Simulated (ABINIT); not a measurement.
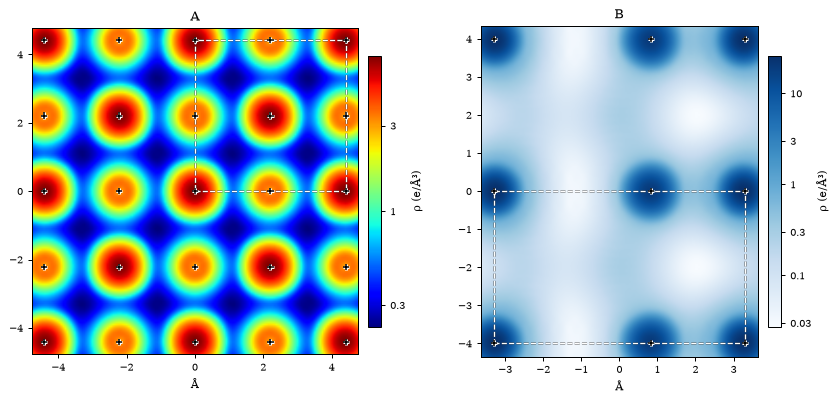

The valence charge density (pseudo) of 2 systems, each on a plane through atoms (crosses mark nuclei in the plane).

The calculation used Kohn-Sham DFT of a periodic cell, PBE, JTH PAW PBE v2.0 (ABINIT 10.8.3).

System 1: GaAs, the (11̄0) plane of the conventional cell. Space group P6₃mc; a structure from a database of computed crystals, not necessarily the ambient phase; computed pressure about 3 GPa in this cell.

```
As Ga
1.0
     3.99359    0.00000    0.00000
    -1.99680    3.45855    0.00000
     0.00000    0.00000    6.58611
As Ga
2 2
Direct
  0.66667 0.33333 0.87402
  0.33333 0.66667 0.37402
  0.66667 0.33333 0.49998
  0.33333 0.66667 0.99998
```

System 2: TaN, the (100) plane of the conventional cell. Space group Fm-3m; a structure from a database of computed crystals, not necessarily the ambient phase.

```cif
data_structure
_symmetry_space_group_name_H-M 'P 1'
_symmetry_Int_Tables_number 1
_cell_length_a 4.4226
_cell_length_b 4.4226
_cell_length_c 4.4226
_cell_angle_alpha 90.000
_cell_angle_beta 90.000
_cell_angle_gamma 90.000
_cell_volume 86.51
loop_
_atom_site_label
_atom_site_type_symbol
_atom_site_fract_x
_atom_site_fract_y
_atom_site_fract_z
_atom_site_occupancy
Ta1 Ta 0.50000 0.00000 0.00000 1
Ta2 Ta 0.00000 0.50000 0.00000 1
Ta3 Ta 0.00000 0.00000 0.50000 1
Ta4 Ta 0.50000 0.50000 0.50000 1
N1 N 0.00000 0.00000 0.00000 1
N2 N 0.50000 0.50000 0.00000 1
N3 N 0.50000 0.00000 0.50000 1
N4 N 0.00000 0.50000 0.50000 1
```

Question: Match each panel to its system.

Answer: Panel A is system 2, TaN: the plane holds Ta and N. Ta–N (2.21 Å): ρ is about 0.52 e/Å³ halfway. Panel B is system 1, GaAs: the plane holds As and Ga. Ga–As (2.46 Å): the density is about 0.48 e/Å³ at the midpoint.

Of two timed runs behind this (PBE single point; inputs of 2 to 4 atoms), the shorter took 31 s of wall time and the longer 45 s, on one thread of AMD EPYC 9R45 (Zen 5) or Arm Neoverse V2. Launch command: `abinit run.abi > log 2>&1`. The hosts were shared, so the times are rough.
